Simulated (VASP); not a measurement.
System: LaRhGe₃, space group I4mm (No. 107), 5 atoms in the primitive cell.

```xyz
5
Lattice="-2.2161 2.2161 5.0507 2.2161 -2.2161 5.0507 2.2161 2.2161 -5.0507" Properties=species:S:1:pos:R:3 pbc="T T T"
La    0.0000    0.0000    5.8455
Rh    0.0000    0.0000    2.4130
Ge    0.0000    0.0000    0.0038
Ge    0.0000    2.2161    3.4539
Ge    2.2161    0.0000    3.4539
```

Computed with VASP 6.6.1: PBEsol, VASP PAW PBE potentials, release 64 (La, Rh_pv, Ge_d), no spin polarisation, no spin-orbit coupling, 7×7×7 k mesh, 520 eV cutoff, Fermi-Dirac smearing of 0.05 eV.

What does the calculation give for the electronic structure? The path is Γ–X–Y–Σ–Γ–Z–Σ1–N–P–Y1–Z|X–P.

A metal: 3 bands cross the Fermi level along this path. Bands cross the Fermi level on Γ–X, Σ–Γ, Z–Σ1 and Y1–Z, and not on X–Y, Y–Σ, Γ–Z, Σ1–N, N–P, P–Y1 and X–P. At Σ the nearest levels lie 0.30 eV below and 0.73 eV above the Fermi level.

The PAW data sets were made with another functional. The k mesh is thin for a metal, so its Fermi level is uncertain by some hundredths of an eV. The cell is a database's computed one. In reduced coordinates of the cell that was run, X is (0, 0, 0.5), Y is (−0.096, 0.096, 0.5), Σ is (−0.298, 0.298, 0.298), Z is (0.5, 0.5, −0.5), Σ1 is (0.298, 0.702, −0.298), N is (0, 0.5, 0), P is (0.25, 0.25, 0.25) and Y1 is (0.5, 0.5, −0.096).

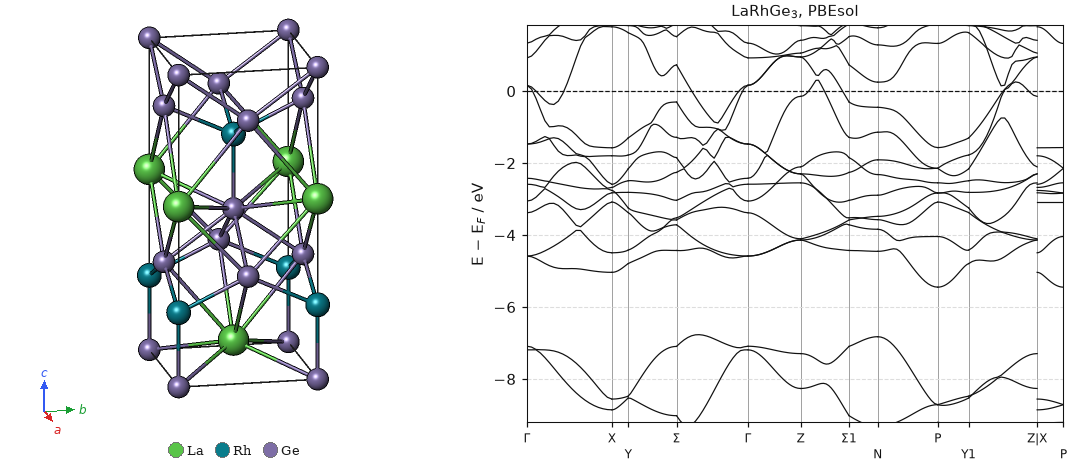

Band structure, beside the structure. Energies are counted from the Fermi level.

The PBEsol band structure behind this (5 atoms in its input) took 19 min of wall time on one MPI rank of AMD EPYC 9R45 (Zen 5). Launch command: `mpirun -np 1 vasp_std > vasp.out`. The host was shared with other jobs, which can slow a run.
